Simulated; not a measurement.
A series of calculations on TaRu

## 1. Relaxation

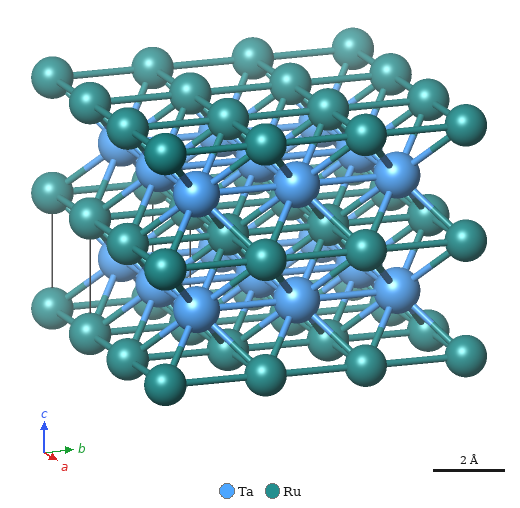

Starting structure of a crystal of TaRu (set up in P4/mmm). The picture is a ball-and-stick view of the cell of the calculation, repeated 3 × 3 × 2 with one cell outlined, seen slightly off an axis.

Case: relaxed at 2 GPa.

Computed with an electronic-structure code, DFT r2SCAN, scalar-relativistic, plane waves, PAW.

Input
```yaml
crystal:
  lattice:
    - [3.0239455906, 0.0, 0.0]
    - [0.0, 3.0239455906, 0.0]
    - [0.0, 0.0, 3.3719148019]
  atoms:
    - { symbol: Ta, position: [0.5, 0.5, 0.5] }
    - { symbol: Ru, position: [0.0, 0.0, 0.0] }
basis:
  ecutwfc: 500
kpoints:
  mp_grid: { grid: [14, 14, 12] }
hamiltonian:
  xc: r2scan
scf:
  occupations: { method: gaussian, width: 0.1 }
output:
  forces: true
  stress: true
  eigenvalues: true
relax:
  adjacent_minimum: "off"
  f_tol: 0.008
  max_steps: 50
  cell: { stress_tol: 0.08, p_target: 2.0 }
```

Command:
```bash
dft run input.yaml --threads 1 --pin off --max-ram 2560MiB --backend cpu --events-out ev --progress --plain --runs-dir out
```

Where does the relaxation end?

Answer. The energy falls by 4.3 meV per atom in 2 accepted moves (4 points after the start). With the target pressure of 2 GPa, the enthalpy E + pV changes by −1.9 meV per atom. All forces vanish by symmetry, so only the cell relaxes. Pressure: 5.41 GPa at the start and 2.00 GPa at the end. The line search rejected the trial step at point 1 of the run, counted from 0. The SCF was repeated once at an unchanged geometry on a basis and grid sized afresh for the cell, which shifted the energy by 0.1 meV per atom at most. No atom moves by more than 0.005 Å relative to the cell. The drawn cell changes as follows: a = b 3.024 → 3.037 Å (+0.4 %), c 3.372 → 3.384 Å (+0.4 %); the volume changes by +1.2 %. Near-neighbour distances that change, for instance: Ta1–Ta1 3.024 → 3.037 Å, Ru2–Ru2 3.024 → 3.037 Å, Ta1–Ta1 (another image) 3.372 → 3.384 Å, Ta1–Ru2 2.723 → 2.734 Å. The space group stays P4/mmm (No. 123).

History of the run:

| step | E − E(0), meV/atom | pressure, GPa | volume, Å³/atom | note |
| --- | --- | --- | --- | --- |
| 0 | 0.00 | 5.41 | 15.417 |  |
| 1 | -0.17 | -4.79 | 16.007 | rejected |
| 2 | -4.25 | 1.85 | 15.610 |  |
| 3 | -4.16 | 1.99 | 15.602 |  |
| 4 | -4.26 | 2.00 | 15.602 | same geometry, new basis |

## 2. A change

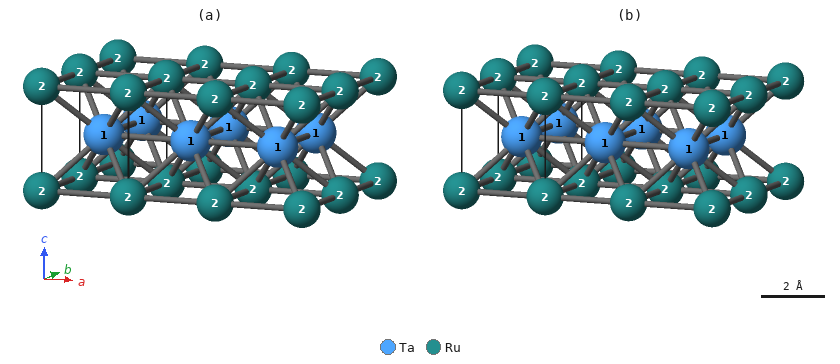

Left: solid TaRu (set up in P4/mmm). Right: the same structure after one change, at the same scale. The picture is a ball-and-stick view of the cell of the calculation, repeated 3 × 2 × 1 with one cell outlined, seen slightly off an axis.

Method: DFT r2SCAN, scalar-relativistic, plane waves, PAW. (plane-wave cutoff 500 eV; k-point mesh 14 × 14 × 12; occupations gaussian; smearing width 0.1 eV; no spin polarisation)

The crystal is put under a hydrostatic pressure of 40 GPa. Cell and atoms are relaxed at that pressure.

Q: And its effect?

A: The drawn cell changes as follows: a = b 3.043 → 2.929 Å (−3.8 %), c 3.394 → 3.264 Å (−3.8 %); the volume changes by −10.9 %. The atoms keep their places relative to the cell (all moves are under 0.005 Å). Near-neighbour distances before and after: Ta–Ta 3.043 → 2.929 Å, Ru–Ru 3.043 → 2.929 Å, Ru–Ta 2.740 → 2.637 Å. The space group stays P4/mmm (No. 123). Energy change: +194 meV per atom. Pressure: 0.0 GPa before, 40.0 GPa after.

## 3. Series

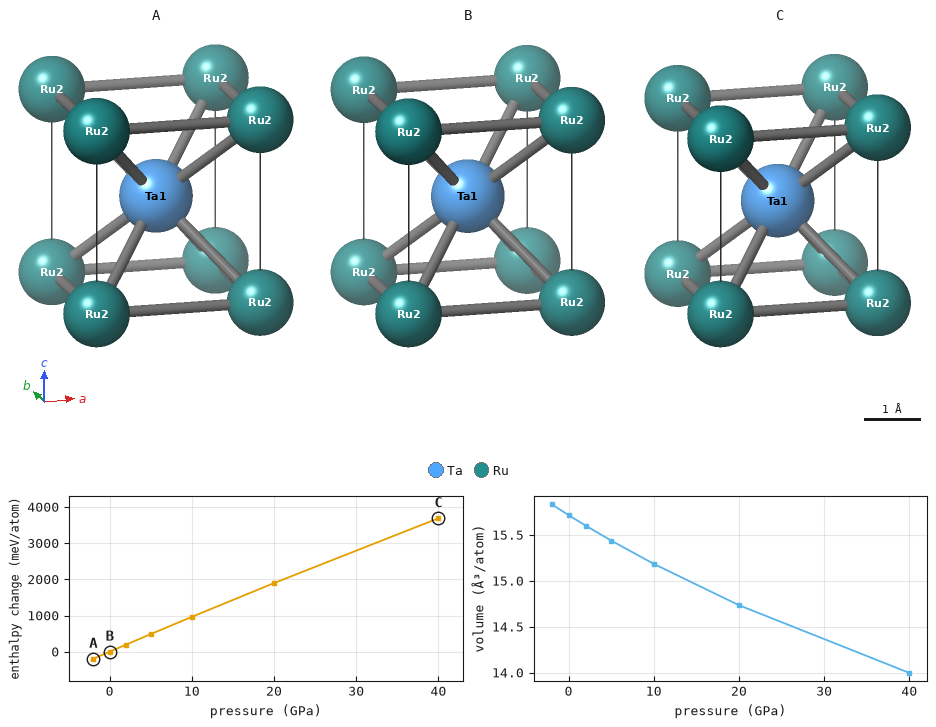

Members of a series of calculations on a crystal of TaRu (set up in P4/mmm), marked on the first curve. A ball-and-stick model of the cell of the calculation, seen slightly off an axis.

These are results of DFT r2SCAN, scalar-relativistic, plane waves, PAW, not measurements. Settings: plane-wave cutoff 500 eV; k-point mesh 14 × 14 × 12; occupations gaussian; smearing width 0.1 eV; no spin polarisation.

Q: Describe the series.

A: The structure is relaxed at several pressures. A (pressure −2.0 GPa): enthalpy change −197 meV/atom, volume 15.84 Å³ per atom. B (pressure 0.0 GPa): enthalpy change 0.0 meV/atom, volume 15.72 Å³ per atom. C (pressure 40.0 GPa): enthalpy change 3688 meV/atom, volume 14.00 Å³ per atom. The rest compares A with C. Cell: a = b 3.051 → 2.929 Å (−4.0 %), c 3.402 → 3.264 Å (−4.1 %). Volume −11.6 %. Among the bonded contacts that change: Ta–Ta 3.051 → 2.929 Å, Ru–Ru 3.051 → 2.929 Å, Ru–Ta 2.747 → 2.637 Å.

Time and hardware: 7 of the runs behind this (inputs of 2 atoms) needed 2.1 to 3.7 min of wall time each (median 2.5 min), on one thread of Arm Neoverse N1 or Intel Xeon at 2.5 GHz (Skylake/Cascade Lake). For example: r2SCAN cell relaxation, 2.9 min. The hosts were shared, so the times are rough. The program was a development build.
